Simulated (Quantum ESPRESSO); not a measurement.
# MgS (Niningerite) (Fm-3m) in Quantum ESPRESSO: a series of runs

Aim: see how the results for MgS (Niningerite) move with the level of theory and the settings. Levels: WC, BLYP+D2, PBEsol, PBE. Tasks: Berry-phase polarisation, phonons, energy-loss spectrum.

Program: Quantum ESPRESSO 7.5. These are calculated values, not measurements. Logs are shortened: lines on timing, memory, paths and dates and some standing lists are left out, and cuts for length are marked.

**1. The structure**

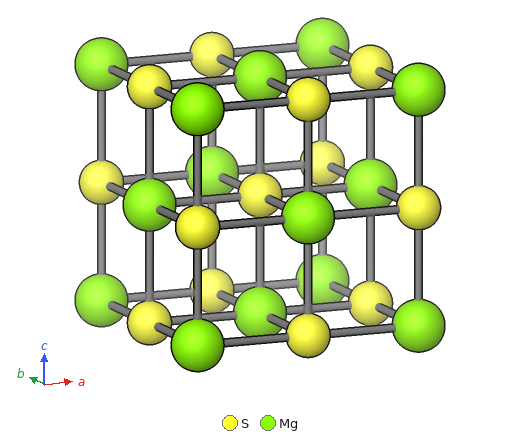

The structure, seen slightly off an axis (sulfur yellow, magnesium green).

**2. Berry-phase polarisation, WC (atoms moved at random, drawn with an rms of 0.02 Å)**

pw.in reads:

```
&CONTROL
  calculation = 'scf'
  prefix = 'pwscf'
  outdir = './tmp'
  pseudo_dir = './pseudo'
  tprnfor = .true.
  tstress = .true.
  disk_io = 'low'
/
&SYSTEM
  ibrav = 0
  celldm(1) = 8
  nat = 2
  ntyp = 2
  ecutwfc = 55
  ecutrho = 440
  nbnd = 9
  input_dft = 'wc'
  occupations = 'smearing'
  smearing = 'fd'
  degauss = 0.00367493
/
&ELECTRONS
  conv_thr = 4d-10
  electron_maxstep = 120
  mixing_beta = 0.5
/
ATOMIC_SPECIES
S     32.0600 s_pbe_v1.4.uspp.F.UPF
Mg    24.3050 Mg.pbe-n-kjpaw_psl.0.3.0.UPF
CELL_PARAMETERS alat
  0.0000000000000   0.6145507465166   0.6145507465166
  0.6145507465166   0.0000000000000   0.6145507465166
  0.6145507465166   0.6145507465166   0.0000000000000
ATOMIC_POSITIONS crystal
S      0.4987680000    0.5010940000    0.5043800000
Mg    -0.0033640000    0.0018520000    0.0027120000
K_POINTS automatic
5 5 5 0 0 0
```

scf2.in reads:

```
&CONTROL
  calculation = 'scf'
  prefix = 'pwscf'
  outdir = './tmp'
  pseudo_dir = './pseudo'
  tprnfor = .true.
  tstress = .true.
  disk_io = 'low'
/
&SYSTEM
  ibrav = 0
  celldm(1) = 8
  nat = 2
  ntyp = 2
  ecutwfc = 55
  ecutrho = 440
  nbnd = 9
  input_dft = 'wc'
  occupations = 'fixed'
/
&ELECTRONS
  conv_thr = 1d-11
  electron_maxstep = 120
  mixing_beta = 0.5
  startingpot = 'file'
  startingwfc = 'file'
/
ATOMIC_SPECIES
S     32.0600 s_pbe_v1.4.uspp.F.UPF
Mg    24.3050 Mg.pbe-n-kjpaw_psl.0.3.0.UPF
CELL_PARAMETERS alat
  0.0000000000000   0.6145507465166   0.6145507465166
  0.6145507465166   0.0000000000000   0.6145507465166
  0.6145507465166   0.6145507465166   0.0000000000000
ATOMIC_POSITIONS crystal
S      0.4987680000    0.5010940000    0.5043800000
Mg    -0.0033640000    0.0018520000    0.0027120000
K_POINTS automatic
5 5 5 0 0 0
```

berry1.in reads:

```
&CONTROL
  calculation = 'nscf'
  prefix = 'pwscf'
  outdir = './tmp'
  pseudo_dir = './pseudo'
  disk_io = 'low'
  lberry = .true.
  gdir = 1
  nppstr = 10
/
&SYSTEM
  ibrav = 0
  celldm(1) = 8
  nat = 2
  ntyp = 2
  ecutwfc = 55
  ecutrho = 440
  input_dft = 'wc'
  occupations = 'fixed'
  nosym = .true.
/
&ELECTRONS
  conv_thr = 1d-09
  electron_maxstep = 120
  mixing_beta = 0.5
  diago_david_ndim = 4
  startingwfc = 'random'
/
ATOMIC_SPECIES
S     32.0600 s_pbe_v1.4.uspp.F.UPF
Mg    24.3050 Mg.pbe-n-kjpaw_psl.0.3.0.UPF
CELL_PARAMETERS alat
  0.0000000000000   0.6145507465166   0.6145507465166
  0.6145507465166   0.0000000000000   0.6145507465166
  0.6145507465166   0.6145507465166   0.0000000000000
ATOMIC_POSITIONS crystal
S      0.4987680000    0.5010940000    0.5043800000
Mg    -0.0033640000    0.0018520000    0.0027120000
K_POINTS automatic
10 5 5 0 0 0
```

berry2.in reads:

```
&CONTROL
  calculation = 'nscf'
  prefix = 'pwscf'
  outdir = './tmp'
  pseudo_dir = './pseudo'
  disk_io = 'low'
  lberry = .true.
  gdir = 2
  nppstr = 10
/
&SYSTEM
  ibrav = 0
  celldm(1) = 8
  nat = 2
  ntyp = 2
  ecutwfc = 55
  ecutrho = 440
  input_dft = 'wc'
  occupations = 'fixed'
  nosym = .true.
/
&ELECTRONS
  conv_thr = 1d-09
  electron_maxstep = 120
  mixing_beta = 0.5
  diago_david_ndim = 4
  startingwfc = 'random'
/
ATOMIC_SPECIES
S     32.0600 s_pbe_v1.4.uspp.F.UPF
Mg    24.3050 Mg.pbe-n-kjpaw_psl.0.3.0.UPF
CELL_PARAMETERS alat
  0.0000000000000   0.6145507465166   0.6145507465166
  0.6145507465166   0.0000000000000   0.6145507465166
  0.6145507465166   0.6145507465166   0.0000000000000
ATOMIC_POSITIONS crystal
S      0.4987680000    0.5010940000    0.5043800000
Mg    -0.0033640000    0.0018520000    0.0027120000
K_POINTS automatic
5 10 5 0 0 0
```

berry3.in reads:

```
&CONTROL
  calculation = 'nscf'
  prefix = 'pwscf'
  outdir = './tmp'
  pseudo_dir = './pseudo'
  disk_io = 'low'
  lberry = .true.
  gdir = 3
  nppstr = 10
/
&SYSTEM
  ibrav = 0
  celldm(1) = 8
  nat = 2
  ntyp = 2
  ecutwfc = 55
  ecutrho = 440
  input_dft = 'wc'
  occupations = 'fixed'
  nosym = .true.
/
&ELECTRONS
  conv_thr = 1d-09
  electron_maxstep = 120
  mixing_beta = 0.5
  diago_david_ndim = 4
  startingwfc = 'random'
/
ATOMIC_SPECIES
S     32.0600 s_pbe_v1.4.uspp.F.UPF
Mg    24.3050 Mg.pbe-n-kjpaw_psl.0.3.0.UPF
CELL_PARAMETERS alat
  0.0000000000000   0.6145507465166   0.6145507465166
  0.6145507465166   0.0000000000000   0.6145507465166
  0.6145507465166   0.6145507465166   0.0000000000000
ATOMIC_POSITIONS crystal
S      0.4987680000    0.5010940000    0.5043800000
Mg    -0.0033640000    0.0018520000    0.0027120000
K_POINTS automatic
5 5 10 0 0 0
```

Potentials or basis: SSSP 1.3 efficiency PBE.

Launch:

```bash
$ OMP_NUM_THREADS=1 pw.x -in pw.in > pw.out
$ OMP_NUM_THREADS=1 pw.x -in scf2.in > scf2.out
$ OMP_NUM_THREADS=1 pw.x -in berry1.in > berry1.out
$ OMP_NUM_THREADS=1 pw.x -in berry2.in > berry2.out
$ OMP_NUM_THREADS=1 pw.x -in berry3.in > berry3.out
```

pw.out:

```text
This program is part of the open-source Quantum ESPRESSO suite
     for quantum simulation of materials; please cite
         "P. Giannozzi et al., J. Phys.:Condens. Matter 21 395502 (2009);
         "P. Giannozzi et al., J. Phys.:Condens. Matter 29 465901 (2017);
         "P. Giannozzi et al., J. Chem. Phys. 152 154105 (2020);
     in publications or presentations arising from this work. More details at

     file Mg.pbe-n-kjpaw_psl.0.3.0.UPF: wavefunction(s)  3S renormalized

     IMPORTANT: XC functional enforced from input :
     Exchange-correlation= WC
                           (   1   4  11   4   0   0   0)
     Any further DFT definition will be discarded
     Please, verify this is what you really want

     G-vector sticks info
     --------------------
     sticks:   dense  smooth     PW     G-vecs:    dense   smooth      PW
     Sum        1483     745    223                37117    13107    2133

     Using Slab Decomposition

     bravais-lattice index     =            0
     lattice parameter (alat)  =       8.0000  a.u.
     unit-cell volume          =     237.6694 (a.u.)^3
     number of atoms/cell      =            2
     number of atomic types    =            2
     number of electrons       =         8.00
     number of Kohn-Sham states=            9
     kinetic-energy cutoff     =      55.0000  Ry
     charge density cutoff     =     440.0000  Ry
     scf convergence threshold =      4.0E-10
     mixing beta               =       0.5000
     number of iterations used =            8  plain     mixing
     Exchange-correlation= WC
                           (   1   4  11   4   0   0   0)

     celldm(1)=   8.000000  celldm(2)=   0.000000  celldm(3)=   0.000000
     celldm(4)=   0.000000  celldm(5)=   0.000000  celldm(6)=   0.000000

     crystal axes: (cart. coord. in units of alat)
               a(1) = (   0.000000   0.614551   0.614551 )
               a(2) = (   0.614551   0.000000   0.614551 )
               a(3) = (   0.614551   0.614551   0.000000 )

     reciprocal axes: (cart. coord. in units 2 pi/alat)
               b(1) = ( -0.813602  0.813602  0.813602 )
               b(2) = (  0.813602 -0.813602  0.813602 )
               b(3) = (  0.813602  0.813602 -0.813602 )

     PseudoPot. # 1 for S  read from file:
     s_pbe_v1.4.uspp.F.UPF
     Pseudo is Ultrasoft + core correction, Zval =  6.0
     Generated by new atomic code, or converted to UPF format
     Using radial grid of  907 points,  6 beta functions with:
                l(1) =   0
                l(2) =   0
                l(3) =   1
                l(4) =   1
                l(5) =   2
                l(6) =   2
     Q(r) pseudized with  8 coefficients,  rinner =    1.300   1.300   1.300
                                                       1.300   1.300

     PseudoPot. # 2 for Mg read from file:
     Mg.pbe-n-kjpaw_psl.0.3.0.UPF
     Pseudo is Projector augmented-wave + core cor, Zval =  2.0
     Generated using "atomic" code by A. Dal Corso  v.5.0.99 svn rev. 10869
     Shape of augmentation charge: PSQ
     Using radial grid of 1129 points,  4 beta functions with:
                l(1) =   0
                l(2) =   0
                l(3) =   1
                l(4) =   1
     Q(r) pseudized with 0 coefficients

     atomic species   valence    mass     pseudopotential
     S                 6.00    32.06000     S ( 1.00)
     Mg                2.00    24.30500     Mg( 1.00)

     No symmetry found

   Cartesian axes

     site n.     atom                  positions (alat units)
         1        S      tau(   1) = (   0.6179148   0.6164854   0.6144659  )
         2        Mg     tau(   2) = (   0.0028048  -0.0004007  -0.0009292  )

     number of k points=    63  Fermi-Dirac smearing, width (Ry)=  0.0037
                       cart. coord. in units 2pi/alat
        k(    1) = (   0.0000000   0.0000000   0.0000000), wk =   0.0160000
        k(    2) = (   0.1627205   0.1627205  -0.1627205), wk =   0.0320000
        k(    3) = (   0.3254410   0.3254410  -0.3254410), wk =   0.0320000
        k(    4) = (   0.3254410  -0.0000000   0.0000000), wk =   0.0320000
        k(    5) = (   0.4881615   0.1627205  -0.1627205), wk =   0.0320000
        k(    6) = (  -0.1627205  -0.4881615   0.4881615), wk =   0.0320000
[... 55 lines left out ...]
        k(   62) = (   0.8136025  -0.1627205  -0.4881615), wk =   0.0320000
        k(   63) = (  -0.8136025   0.1627205  -0.4881615), wk =   0.0320000

     Dense  grid:    37117 G-vectors     FFT dimensions: (  48,  48,  48)

     Smooth grid:    13107 G-vectors     FFT dimensions: (  36,  36,  36)

     Initial potential from superposition of free atoms

     starting charge       7.9990, renormalised to       8.0000
     Starting wfcs are    8 randomized atomic wfcs +    1 random wfcs

     Self-consistent Calculation

     iteration #  1     ecut=    55.00 Ry     beta= 0.50
     Davidson diagonalization with overlap
     ethr =  1.00E-02,  avg # of iterations =  6.3

     total energy              =     -57.48234261 Ry
     estimated scf accuracy    <       0.08386613 Ry

     iteration #  2     ecut=    55.00 Ry     beta= 0.50
     Davidson diagonalization with overlap
     ethr =  1.05E-03,  avg # of iterations =  2.0

     total energy              =     -57.49793697 Ry
     estimated scf accuracy    <       0.00347865 Ry

     iteration #  3     ecut=    55.00 Ry     beta= 0.50
     Davidson diagonalization with overlap
     ethr =  4.35E-05,  avg # of iterations =  5.5
[... 22 lines left out ...]
     total energy              =     -57.49833639 Ry
     estimated scf accuracy    <       0.00000005 Ry

     iteration #  7     ecut=    55.00 Ry     beta= 0.50
     Davidson diagonalization with overlap
     ethr =  5.98E-10,  avg # of iterations =  6.0

     total energy              =     -57.49833652 Ry
     estimated scf accuracy    <          1.8E-09 Ry

     iteration #  8     ecut=    55.00 Ry     beta= 0.50
     Davidson diagonalization with overlap
     ethr =  2.26E-11,  avg # of iterations =  6.0

     End of self-consistent calculation

          k = 0.0000 0.0000 0.0000 (  1639 PWs)   bands (ev):

    -7.6978   5.0118   5.0120   5.0120   8.5903  12.8200  12.8200  12.8202
    15.2194

          k = 0.1627 0.1627-0.1627 (  1636 PWs)   bands (ev):

    -7.3211   2.8718   4.7789   4.7790   9.8162  12.7044  12.9854  12.9856
    14.6709

          k = 0.3254 0.3254-0.3254 (  1640 PWs)   bands (ev):

    -6.5420   0.5054   4.4614   4.4615   9.4903  11.9642  11.9643  14.8720
    16.5300

          k = 0.3254-0.0000 0.0000 (  1632 PWs)   bands (ev):

    -7.2003   3.0245   4.2930   4.2932  10.3571  10.9912  12.6363  14.3750
    14.3753

          k = 0.4882 0.1627-0.1627 (  1626 PWs)   bands (ev):

    -6.5458   1.2936   3.5406   3.9410   9.7999  11.3740  12.8769  13.7677
    16.7735

          k =-0.1627-0.4882 0.4882 (  1631 PWs)   bands (ev):

    -6.2195   0.6184   2.8549   4.1221  10.0257  11.7022  12.8296  14.5678
    17.4722

          k = 0.0000-0.3254 0.3254 (  1638 PWs)   bands (ev):

    -6.7968   1.7580   3.3262   4.6435  11.0948  12.1455  12.2560  12.7792
    14.4737

          k = 0.6509-0.0000 0.0000 (  1628 PWs)   bands (ev):

    -6.2053   1.0612   3.4308   3.4310   8.1369   9.4442  15.8584  17.2788
    17.2796

          k = 0.0000-0.6509 0.6509 (  1642 PWs)   bands (ev):

    -5.9863   1.0801   2.1453   3.5181   8.5543  10.8525  15.1522  15.4739
    17.1036

          k =-0.1627-0.4882 0.8136 (  1634 PWs)   bands (ev):

    -6.0849   1.2298   2.2656   3.2168  10.0969  11.8758  12.3891  14.7406
    17.6538

          k =-0.1627-0.1627-0.1627 (  1636 PWs)   bands (ev):

    -7.3211   2.8718   4.7788   4.7790   9.8163  12.7045  12.9853  12.9854
    14.6708

          k =-0.1627 0.1627 0.1627 (  1636 PWs)   bands (ev):

    -7.3211   2.8718   4.7788   4.7790   9.8162  12.7044  12.9853  12.9855
    14.6707

          k = 0.1627-0.1627 0.1627 (  1636 PWs)   bands (ev):

    -7.3211   2.8717   4.7789   4.7790   9.8162  12.7044  12.9854  12.9856
    14.6706
[... 33 lines left out ...]
    -6.5458   1.2936   3.5407   3.9409   9.8000  11.3740  12.8769  13.7675
    16.7737

          k = 0.4882-0.1627 0.1627 (  1626 PWs)   bands (ev):

    -6.5458   1.2935   3.5406   3.9410   9.7999  11.3740  12.8769  13.7677
    16.7735

          k = 0.1627 0.4882 0.1627 (  1626 PWs)   bands (ev):

    -6.5458   1.2936   3.5406   3.9410   9.7999  11.3742  12.8770  13.7674
    16.7735

          k =-0.1627-0.4882 0.1627 (  1626 PWs)   bands (ev):

    -6.5458   1.2935   3.5406   3.9410   9.7999  11.3741  12.8769  13.7675
    16.7736

          k = 0.1627-0.4882-0.1627 (  1626 PWs)   bands (ev):

    -6.5458   1.2936   3.5406   3.9410   9.7999  11.3742  12.8770  13.7675
    16.7735

          k =-0.1627 0.4882-0.1627 (  1626 PWs)   bands (ev):

    -6.5458   1.2935   3.5407   3.9410   9.7999  11.3741  12.8769  13.7675
    16.7737

          k =-0.1627-0.1627 0.4882 (  1626 PWs)   bands (ev):

    -6.5458   1.2935   3.5407   3.9409   9.8000  11.3740  12.8769  13.7676
    16.7737

          k = 0.1627-0.1627-0.4882 (  1626 PWs)   bands (ev):

    -6.5458   1.2936   3.5406   3.9410   9.8000  11.3740  12.8769  13.7676
    16.7735

          k =-0.1627 0.1627-0.4882 (  1626 PWs)   bands (ev):

    -6.5458   1.2935   3.5406   3.9410   9.8000  11.3740  12.8769  13.7677
    16.7736

          k = 0.1627 0.1627 0.4882 (  1626 PWs)   bands (ev):

    -6.5458   1.2936   3.5406   3.9409   9.8000  11.3740  12.8769  13.7675
    16.7735
[... 143 lines left out ...]
    -6.0849   1.2298   2.2656   3.2169  10.0971  11.8758  12.3889  14.7405
    17.6537

          k = 0.1627-0.8136 0.4882 (  1634 PWs)   bands (ev):

    -6.0849   1.2298   2.2656   3.2169  10.0971  11.8758  12.3889  14.7405
    17.6537

          k =-0.4882 0.8136-0.1627 (  1634 PWs)   bands (ev):

    -6.0849   1.2298   2.2656   3.2169  10.0971  11.8758  12.3889  14.7404
    17.6537

          k =-0.4882-0.8136 0.1627 (  1634 PWs)   bands (ev):

    -6.0849   1.2298   2.2656   3.2169  10.0971  11.8758  12.3889  14.7405
    17.6537

          k = 0.8136-0.1627-0.4882 (  1634 PWs)   bands (ev):

    -6.0849   1.2298   2.2656   3.2168  10.0971  11.8759  12.3889  14.7403
    17.6538

          k =-0.8136 0.1627-0.4882 (  1634 PWs)   bands (ev):

    -6.0849   1.2298   2.2656   3.2169  10.0971  11.8759  12.3888  14.7404
    17.6538

     the Fermi energy is     6.6250 ev

!    total energy              =     -57.49833653 Ry
     estimated scf accuracy    <          7.2E-11 Ry
     smearing contrib. (-TS)   =      -0.00000000 Ry
     internal energy E=F+TS    =     -57.49833653 Ry

     The total energy is F=E-TS. E is the sum of the following terms:
     one-electron contribution =       1.74107455 Ry
     hartree contribution      =       3.11808236 Ry
     xc contribution           =     -10.14570659 Ry
     ewald contribution        =     -21.31101571 Ry
     one-center paw contrib.   =     -30.90077114 Ry

     convergence has been achieved in   8 iterations

     Forces acting on atoms (cartesian axes, Ry/au):

     atom    1 type  1   force =    -0.00026298   -0.00109964   -0.00039744
     atom    2 type  2   force =     0.00026298    0.00109964    0.00039744

     Total force =     0.001695     Total SCF correction =     0.000002

     Computing stress (Cartesian axis) and pressure

          total   stress  (Ry/bohr**3)                   (kbar)     P=       -7.12
  -0.00004867  -0.00000002  -0.00000001           -7.16       -0.00       -0.00
  -0.00000002  -0.00004790  -0.00000004           -0.00       -7.05       -0.01
  -0.00000001  -0.00000004  -0.00004862           -0.00       -0.01       -7.15

=------------------------------------------------------------------------------=
   JOB DONE.
=------------------------------------------------------------------------------=
```

It took 1.8 min on 1 thread of Intel Xeon Platinum 8375C at 2.90GHz (Ice Lake), shared host; peak memory 0.19 GiB.

Results:

```yaml
Free_energy: -782.3047 eV
Pressure: -0.7 GPa
Largest_force: 0.031 eV/Å
Band_gap_on_the_k_mesh: 3.12 eV, indirect (least direct gap 3.58 eV)
```

Forces on the atoms (eV/Å):
```
S   -0.007 -0.028 -0.010
Mg   0.007  0.028  0.010
```

Berry-phase polarisation along the lattice vectors (C/m²): 1.666, -1.671, -1.680; quanta: 3.348, 3.348, 3.348

Berry phases in units of 2π:
```csv
direction,ionic,electronic,their sum is defined modulo
a1,0.986,0.009,2
a2,-0.990,-0.009,2
a3,-0.968,-0.036,2
```

Caveat: the potentials were made for another functional, which shifts forces and pressure; an odd mesh through Γ misses points on the zone boundary, where band edges often lie.

[end of part 1 of 3]
